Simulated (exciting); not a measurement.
# Energy of TiRh along an even scaling of the cell

System: TiRh (2 atoms in the cell).
Method: Kohn-Sham DFT of a periodic cell, PBEsol, all-electron LAPW+lo, shipped species files, no spin polarisation (exciting sodium).

The 7 runs differ only in the geometry, by an even scaling of the cell at fixed fractional positions. The structure derives from a Materials Project entry.

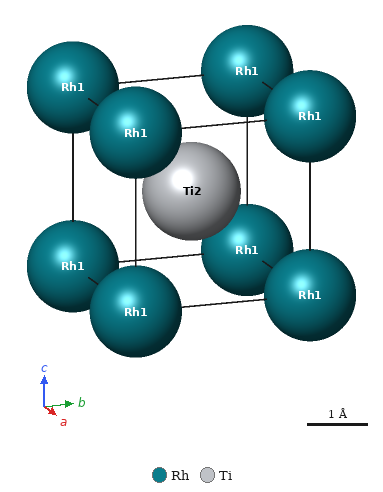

Figure 1. The structure of run 4 (spheres-only view of the cell of the calculation, seen slightly off an axis; atoms are numbered from 1 in the order of the input).

### Input of run 4
```
<input>
  <title>TiRh</title>
  <structure speciespath="./" tshift="false">
    <crystal scale="1">
      <basevect>5.886878602886 0.000000000000 0.000000000000</basevect>
      <basevect>0.000000000000 5.886878602886 0.000000000000</basevect>
      <basevect>0.000000000000 0.000000000000 5.886878602886</basevect>
    </crystal>
    <species speciesfile="Rh.xml" rmt="2.3">
      <atom coord="0.000000000000 0.000000000000 0.000000000000"/>
    </species>
    <species speciesfile="Ti.xml" rmt="2">
      <atom coord="0.500000000000 0.500000000000 0.500000000000"/>
    </species>
  </structure>
  <groundstate do="fromscratch" ngridk="9 9 9" rgkmax="9" gmaxvr="14" lmaxapw="10" lmaxmat="10" lmaxvr="8" xctype="GGA_PBE_SOL" stype="Fermi Dirac" swidth="0.00183747" nempty="18" ValenceRelativity="iora*" epsengy="1e-05" epspot="1e-05" maxscl="60" tforce="true" outputlevel="normal"/>
</input>
```

Command:
```bash
OMP_NUM_THREADS=1 exciting_smp
```

Lattice vectors (Å) and fractional positions of run 4:
```
   3.115202    0.000000    0.000000
   0.000000    3.115202    0.000000
   0.000000    0.000000    3.115202
Rh  0.000000  0.000000  0.000000
Ti  0.500000  0.500000  0.500000
```

Run 3 has the same physical settings and fractional positions; its lattice vectors (Å) are:
```
   3.094294    0.000000    0.000000
   0.000000    3.094294    0.000000
   0.000000    0.000000    3.094294
```

### Results, with one run withheld

```tsv
run	volume per atom (Å³)	free energy per atom, from the lowest run given (meV)
1	14.209	4.12
2	14.511	0.00
3	14.813	?
4	15.116	15.31
5	15.418	33.17
6	15.720	56.65
7	16.023	85.55
```

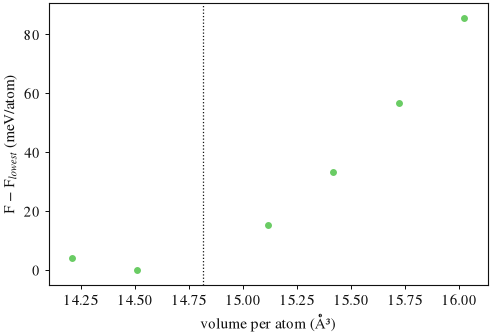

Figure 2. Free energy per atom of the runs given; the dotted line marks run 3.

What should run 3 give?

A cubic polynomial in V^(−2/3) (the Birch–Murnaghan form), fitted to the 6 runs given, misses them by at most 0.05 meV per atom. With x = V^(−2/3) − 0.16337 Å⁻², it reads F = 16.724 − 7026.4 x + 7.3311e+05 x² + 1.0071e+06 x³ (meV per atom). At run 3 it gives 4.01 meV per atom, and the run itself gives 4.07. The fit has its minimum at 14.507 Å³ per atom, where V d²F/dV² gives 207 GPa: the bulk modulus at this level, since symmetry fixes the shape and the positions.

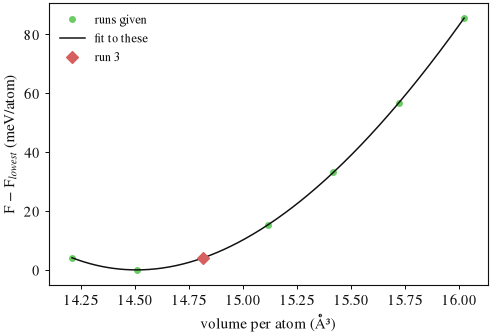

Figure 3. The fit and the withheld run.

### Some lines of the output (run 3)
```
[...]
 Absolute change in total energy   (target) :  0.854482E-03  ( 0.100000E-04)
 Total energy                               :     -5635.83612189
 Fermi energy                               :         0.43967949
 DOS at Fermi energy (states/Ha/cell)       :       101.84851833
 Absolute change in total energy   (target) :  0.143881E-03  ( 0.100000E-04)
 Total energy                               :     -5635.83612925
 Fermi energy                               :         0.43967947
 DOS at Fermi energy (states/Ha/cell)       :       101.84857083
 Absolute change in total energy   (target) :  0.735560E-05  ( 0.100000E-04)
 Total energy                               :     -5635.83613284
 DOS at Fermi energy (states/Ha/cell)       :       101.84855820
 Absolute change in total energy   (target) :  0.359875E-05  ( 0.100000E-04)
 Total energy                               :     -5635.83613338
 DOS at Fermi energy (states/Ha/cell)       :       101.84856161
```

Wall-clock times with 2 atoms in the input: PBEsol equation of state (6 runs), 96 s to 2 min each; PBEsol single point, 1.8 min. They ran on one thread of Arm Neoverse V1. This isn't a like-for-like benchmark. The hosts were shared with other jobs, which can slow a run.
